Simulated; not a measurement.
The structure in question:

```
Ti O
1.0
    10.18950    0.00000    0.00000
     0.00000    5.04624    0.00000
    -2.73474    0.00000    6.66152
Ti O
12 20
Direct
  0.37270 0.01113 0.78224
  0.37270 0.98887 0.28224
  0.12730 0.51113 0.71776
  0.12730 0.48887 0.21776
  0.50000 0.50000 0.50000
  0.50000 0.50000 0.00000
  0.87270 0.51113 0.78224
  0.87270 0.48887 0.28224
  0.62730 0.01113 0.71776
  0.62730 0.98887 0.21776
  0.00000 0.00000 0.50000
  0.00000 0.00000 0.00000
  0.31033 0.66073 0.84375
  0.00000 0.18883 0.25000
  0.08006 0.65701 0.44134
  0.08006 0.34299 0.94134
  0.18967 0.83927 0.15625
  0.41994 0.84299 0.55866
  0.50000 0.31117 0.75000
  0.18967 0.16073 0.65625
  0.41994 0.15701 0.05866
  0.31033 0.33927 0.34375
  0.81033 0.16073 0.84375
  0.50000 0.68883 0.25000
  0.58006 0.15701 0.44134
  0.58006 0.84299 0.94134
  0.68967 0.33927 0.15625
  0.91994 0.34299 0.55866
  0.00000 0.81117 0.75000
  0.68967 0.66073 0.65625
  0.91994 0.65701 0.05866
  0.81033 0.83927 0.34375
```

> What does this file describe?

The solid is Ti$_{3}$O$_{5}$. It is base-centred monoclinic, space group C2/c (No. 15). In the cell are 12 Ti, 20 O, which makes 4 formula units. The numbers of neighbours within bonding distance are Ti 6 to 7 (mean 6.7) and O 3 to 4 (mean 3.6). Some metal-metal contacts may not be counted.

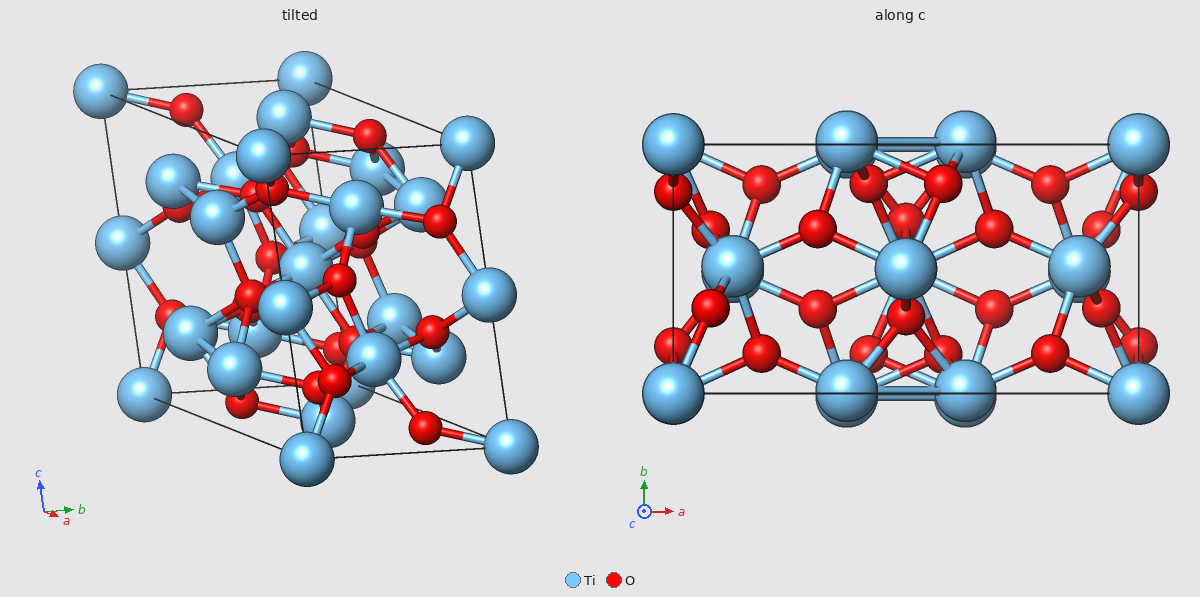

The image is a ball-and-stick drawing of a crystal, viewed slightly off an axis and along the c axis. The edges of the conventional unit cell are marked. Colours: titanium blue, oxygen red.

It goes back to a structure listed in the Materials Project. The atoms were relaxed in a fixed cell with DFT PBEsol, scalar-relativistic, plane waves, PAW.

At this level of theory the run's own cell isn't at rest (stretched, at -5 GPa), so its distances can differ from those at equilibrium, the more so the softer the solid.

The PBEsol relaxation behind this (16 atoms in its input) took 99 s on 4 threads of AMD EPYC 9R45 (Zen 5), with a peak memory of 2.1 GiB. Command: `dft run input.yaml --threads 4 --pin off --max-ram 10240MiB --backend cpu --events-out ev --progress --plain --runs-dir out`. The host was shared, so the time is rough. The program was a development build.
